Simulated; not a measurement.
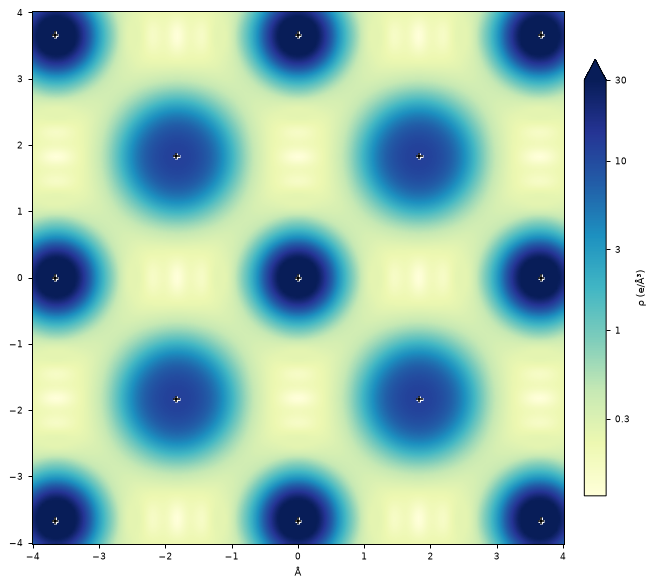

The valence pseudo-density on a plane through atoms (crosses mark nuclei in the plane).

Theory: DFT PBEsol, scalar-relativistic, plane waves, PAW.

Candidates:
A. Al, a = 4.02 Å, b = 4.02 Å, c = 4.02 Å, α = 90.00°, β = 90.00°, γ = 90.00°. Space group Fm-3m; computed without spin polarisation.
B. Cu$_{3}$Pt, a = 3.67 Å, b = 3.67 Å, c = 3.67 Å, α = 90.00°, β = 90.00°, γ = 90.00°. Space group Pm-3m; computed without spin polarisation.
C. Na$_{3}$Bi (slab), a = 5.41 Å, b = 5.41 Å, c = 27.86 Å, α = 90.00°, β = 90.00°, γ = 120.00°. 

**Which system is this?**

Candidate B: Cu$_{3}$Pt on the (001) plane of the conventional cell, which holds Cu and Pt. Cu–Pt (2.59 Å): ρ is about 0.39 e/Å³ halfway.

Time and hardware: 3 timed runs behind this needed 6 s to 2.7 min of wall time each, on one thread of AMD EPYC 7R13 (Zen 3) or Intel Xeon 6975P-C (Granite Rapids). The hosts were shared with other jobs. The program was a development build.
